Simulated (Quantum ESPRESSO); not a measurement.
## Single-point calculation, with input and output: GaP

The run: single-point calculation of GaP (F-43m, 2 atoms in the cell). Method and program: Kohn-Sham DFT of a periodic cell, r2SCAN, SG15 PBE 1.2, no spin polarisation (Quantum ESPRESSO 7.5).

The structure derives from an entry of the Crystallography Open Database. The volume is scaled by 0.94.

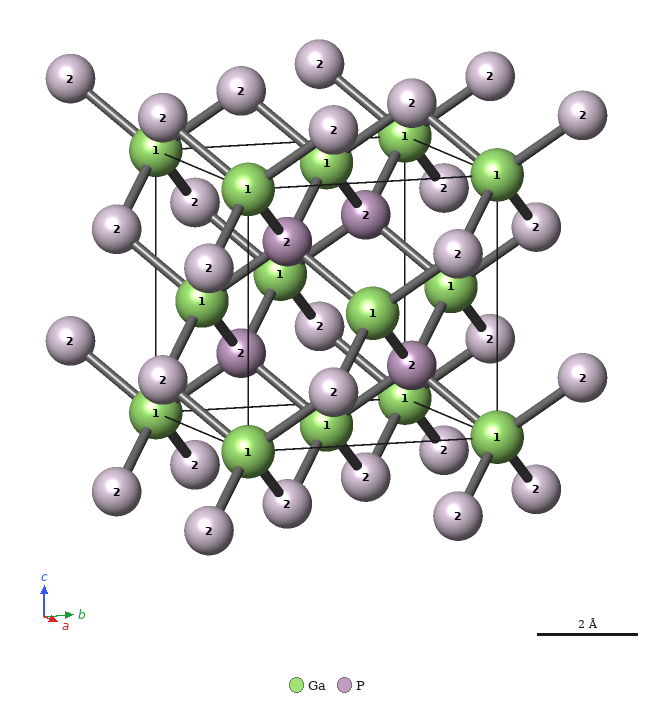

The structure (ball-and-stick view of the cell 4 times as large as that of the calculation, set on its symmetry axes, seen slightly off an axis; neighbours outside the cell are drawn fainter; atoms are numbered from 1 in the order of the input). An atom can appear more than once, as a periodic image.

**Results in brief**

```csv
quantity,value
outcome,converged
space group (tolerance 0.01 Å),F-43m (216)
electrons treated,18
free energy,−1950.6261 eV
Fermi energy,9.202 eV
gap on the k-point mesh,1.80 eV
pressure,4.86 GPa
hardware,"4 threads of Arm Neoverse V2, 24 GiB of memory available, shared host"
wall time,99 s (CPU time 6.6 min)
peak memory,0.44 GiB
```

**Remarks**

Further notes kept with the run: potentials made for another functional. Notes on the run: negative rho. Points of doubt noted for this run: potentials made for another functional.

**Input file**
```
&CONTROL
  calculation = 'scf'
  prefix = 'pwscf'
  outdir = './tmp'
  pseudo_dir = './pseudo'
  tstress = .true.
  disk_io = 'nowf'
/
&SYSTEM
  ibrav = 0
  nat = 2
  ntyp = 2
  ecutwfc = 88
  nbnd = 15
  input_dft = 'r2scan'
  occupations = 'smearing'
  smearing = 'fd'
  degauss = 0.00367493
  nosym = .true.
  nr1 = 48
  nr2 = 48
  nr3 = 48
/
&ELECTRONS
  conv_thr = 1d-08
  electron_maxstep = 120
  mixing_beta = 0.5
/
ATOMIC_SPECIES
Ga    69.7230 Ga_ONCV_PBE-1.2.upf
P     30.9738 P_ONCV_PBE-1.2.upf
CELL_PARAMETERS angstrom
   0.0000000000    2.6696170428    2.6696170428
   2.6696170428    0.0000000000    2.6696170428
   2.6696170428    2.6696170428    0.0000000000
ATOMIC_POSITIONS crystal
Ga     0.0000000000    0.0000000000    0.0000000000
P      0.7500000000    0.7500000000    0.7500000000
K_POINTS automatic
6 6 6 0 0 0
```

Command:
```bash
OMP_NUM_THREADS=1 mpirun -n 4 pw.x -nk 4 -in pw.in > pw.out
```

**The program's output**
```
This program is part of the open-source Quantum ESPRESSO suite
     for quantum simulation of materials; please cite
         "P. Giannozzi et al., J. Phys.:Condens. Matter 21 395502 (2009);
         "P. Giannozzi et al., J. Phys.:Condens. Matter 29 465901 (2017);
         "P. Giannozzi et al., J. Chem. Phys. 152 154105 (2020);
          URL
     in publications or presentations arising from this work. More details at

     IMPORTANT: XC functional enforced from input :
     Exchange-correlation= R2SCAN
                           (   0   0   0   0   0 497 498)
     Any further DFT definition will be discarded
     Please, verify this is what you really want

     K-points division:     npool     =       4
     Subspace diagonalization in iterative solution of the eigenvalue problem:
     a serial algorithm will be used

     G-vector sticks info
     --------------------
     sticks:   dense  smooth     PW     G-vecs:    dense   smooth      PW
     Sum        1237    1237    367                28643    28643    4645

     Using Slab Decomposition

     bravais-lattice index     =            0
     lattice parameter (alat)  =       7.1345  a.u.
     unit-cell volume          =     256.7873 (a.u.)^3
     number of atoms/cell      =            2
     number of atomic types    =            2
     number of electrons       =        18.00
     number of Kohn-Sham states=           15
     kinetic-energy cutoff     =      88.0000  Ry
     charge density cutoff     =     352.0000  Ry
     scf convergence threshold =      1.0E-08
     mixing beta               =       0.5000
     number of iterations used =            8  plain     mixing
     Exchange-correlation= R2SCAN
                           (   0   0   0   0   0 497 498)

     celldm(1)=   7.134488  celldm(2)=   0.000000  celldm(3)=   0.000000
     celldm(4)=   0.000000  celldm(5)=   0.000000  celldm(6)=   0.000000

     crystal axes: (cart. coord. in units of alat)
               a(1) = (   0.000000   0.707107   0.707107 )
               a(2) = (   0.707107   0.000000   0.707107 )
               a(3) = (   0.707107   0.707107   0.000000 )

     reciprocal axes: (cart. coord. in units 2 pi/alat)
               b(1) = ( -0.707107  0.707107  0.707107 )
               b(2) = (  0.707107 -0.707107  0.707107 )
               b(3) = (  0.707107  0.707107 -0.707107 )

     PseudoPot. # 1 for Ga read from file:
     Ga_ONCV_PBE-1.2.upf
     Pseudo is Norm-conserving, Zval = 13.0
     Generated using ONCVPSP code by D. R. Hamann
     Using radial grid of  602 points,  6 beta functions with:
                l(1) =   0
                l(2) =   0
                l(3) =   1
                l(4) =   1
                l(5) =   2
                l(6) =   2

     PseudoPot. # 2 for P  read from file:
     P_ONCV_PBE-1.2.upf
     Pseudo is Norm-conserving, Zval =  5.0
     Generated using ONCVPSP code by D. R. Hamann
     Using radial grid of  602 points,  4 beta functions with:
                l(1) =   0
                l(2) =   0
                l(3) =   1
                l(4) =   1

     atomic species   valence    mass     pseudopotential
     Ga               13.00    69.72300     Ga( 1.00)
     P                 5.00    30.97380     P ( 1.00)

     No symmetry found

   Cartesian axes

     site n.     atom                  positions (alat units)
         1        Ga     tau(   1) = (   0.0000000   0.0000000   0.0000000  )
         2        P      tau(   2) = (   1.0606602   1.0606602   1.0606602  )

     number of k points=   112  Fermi-Dirac smearing, width (Ry)=  0.0037

     Number of k-points >= 100: set verbosity='high' to print them.

     Dense  grid:    28643 G-vectors     FFT dimensions: (  48,  48,  48)

     WARNING: libxc functional with ID  497 depends
      on external parameters: check the user_guide of
      QE if you need to modify them or to check their
      default values.

     WARNING: libxc functional with ID  498 depends
      on external parameters: check the user_guide of
      QE if you need to modify them or to check their
      default values.

     Initial potential from superposition of free atoms

     starting charge      17.9017, renormalised to      18.0000
     Starting wfcs are random

     Self-consistent Calculation

     iteration #  1     ecut=    88.00 Ry     beta= 0.50
     Davidson diagonalization with overlap
     ethr =  1.00E-02,  avg # of iterations = 11.7

     total energy              =    -143.19025245 Ry
     estimated scf accuracy    <     170.85882147 Ry

     iteration #  2     ecut=    88.00 Ry     beta= 0.50
     Davidson diagonalization with overlap
     ethr =  1.00E-02,  avg # of iterations =  1.0

     negative rho (up,down):  5.972E-07 0.000E+00

     total energy              =    -143.35598488 Ry
     estimated scf accuracy    <      58.09603098 Ry

     iteration #  3     ecut=    88.00 Ry     beta= 0.50
     Davidson diagonalization with overlap
     ethr =  1.00E-02,  avg # of iterations =  1.0

     total energy              =    -143.36730713 Ry
     estimated scf accuracy    <       1.85850850 Ry

     iteration #  4     ecut=    88.00 Ry     beta= 0.50
     Davidson diagonalization with overlap
     ethr =  1.00E-02,  avg # of iterations =  1.0

     total energy              =    -143.36828408 Ry
     estimated scf accuracy    <       0.01073142 Ry

     iteration #  5     ecut=    88.00 Ry     beta= 0.50
     Davidson diagonalization with overlap
     ethr =  5.96E-05,  avg # of iterations =  4.1

     total energy              =    -143.36836349 Ry
     estimated scf accuracy    <       0.00178585 Ry

     iteration #  6     ecut=    88.00 Ry     beta= 0.50
     Davidson diagonalization with overlap
     ethr =  9.92E-06,  avg # of iterations =  3.0

     total energy              =    -143.36837323 Ry
     estimated scf accuracy    <       0.00002997 Ry

     iteration #  7     ecut=    88.00 Ry     beta= 0.50
     Davidson diagonalization with overlap
     ethr =  1.66E-07,  avg # of iterations =  2.6

     total energy              =    -143.36837480 Ry
     estimated scf accuracy    <       0.00002560 Ry

     iteration #  8     ecut=    88.00 Ry     beta= 0.50
     Davidson diagonalization with overlap
     ethr =  1.42E-07,  avg # of iterations =  1.0

     total energy              =    -143.36837497 Ry
     estimated scf accuracy    <       0.00000042 Ry

     iteration #  9     ecut=    88.00 Ry     beta= 0.50
     Davidson diagonalization with overlap
     ethr =  2.33E-09,  avg # of iterations =  1.8

     total energy              =    -143.36837500 Ry
     estimated scf accuracy    <       0.00000003 Ry

     iteration # 10     ecut=    88.00 Ry     beta= 0.50
     Davidson diagonalization with overlap
     ethr =  1.79E-10,  avg # of iterations =  2.1

     total energy              =    -143.36837501 Ry
     estimated scf accuracy    <       0.00000008 Ry

     iteration # 11     ecut=    88.00 Ry     beta= 0.50
     Davidson diagonalization with overlap
     ethr =  1.79E-10,  avg # of iterations =  1.0

     End of self-consistent calculation

     Number of k-points >= 100: set verbosity='high' to print the bands.

     the Fermi energy is     9.2018 ev

!    total energy              =    -143.36837501 Ry
     estimated scf accuracy    <          1.9E-09 Ry
     smearing contrib. (-TS)   =      -0.00000000 Ry
     internal energy E=F+TS    =    -143.36837501 Ry

     The total energy is F=E-TS. E is the sum of the following terms:
     one-electron contribution =     -74.23306016 Ry
     hartree contribution      =      49.66531058 Ry
     xc contribution           =     -20.31247515 Ry
     ewald contribution        =     -98.48815028 Ry

     convergence has been achieved in  11 iterations

     Computing stress (Cartesian axis) and pressure

          total   stress  (Ry/bohr**3)                   (kbar)     P=       48.55
   0.00033005  -0.00000000   0.00000000           48.55       -0.00        0.00
  -0.00000000   0.00033005  -0.00000000           -0.00       48.55       -0.00
   0.00000000  -0.00000000   0.00033005            0.00       -0.00       48.55

=------------------------------------------------------------------------------=
   JOB DONE.
=------------------------------------------------------------------------------=
```

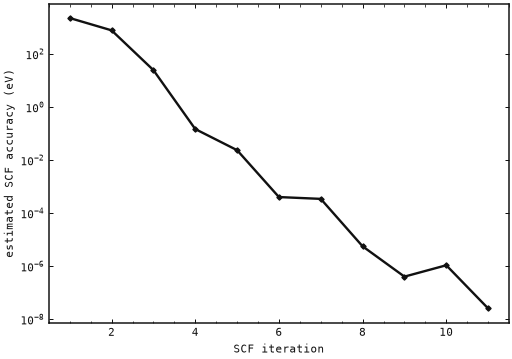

Convergence of the self-consistent field: estimated SCF accuracy against the iteration. The field takes 11 iterations in all.
